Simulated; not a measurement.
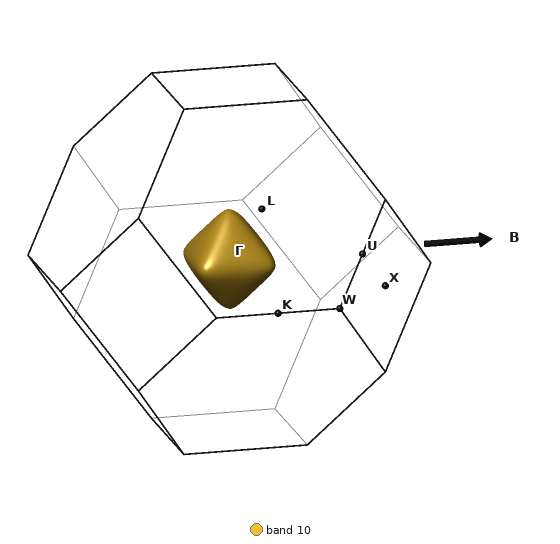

A band of Li3Pb in space group Fm-3m with a closed pocket at the Fermi level (other bands may have more); the arrow B points along ⟨110⟩. One band is drawn. The brighter face of a sheet looks towards empty states. Conventional cell: a = 6.69 Å, b = 6.69 Å, c = 6.69 Å, α = 90.00°, β = 90.00°, γ = 90.00°.

Level of theory: DFT PBE, scalar-relativistic, plane waves, PAW; levels and slopes on a dense k mesh at the converged density. No spin polarisation. k mesh for the levels: 30×30×30. The geometry was not relaxed.

Estimate the largest cross-section normal to ⟨110⟩, and the quantum-oscillation frequency for a field along ⟨110⟩, of the pocket of band 10 at Γ.

The hole pocket of band 10 at Γ: about 0.14 Å⁻², so F = ħA/2πe ≈ 1.5 kT; it holds 0.026 holes per cell.

Spin-orbit coupling is left out; with Pb it can split, shift or remove sheets. Necks and pockets thinner than about two mesh steps aren't resolved, so separate pockets may in truth be joined.

The run behind this (4 atoms in its input) needed 21 s (wall time) on one thread of Intel Xeon 6975P-C (Granite Rapids), with a peak memory of 0.74 GiB. The host was shared, so the time is rough. The program was a development build.
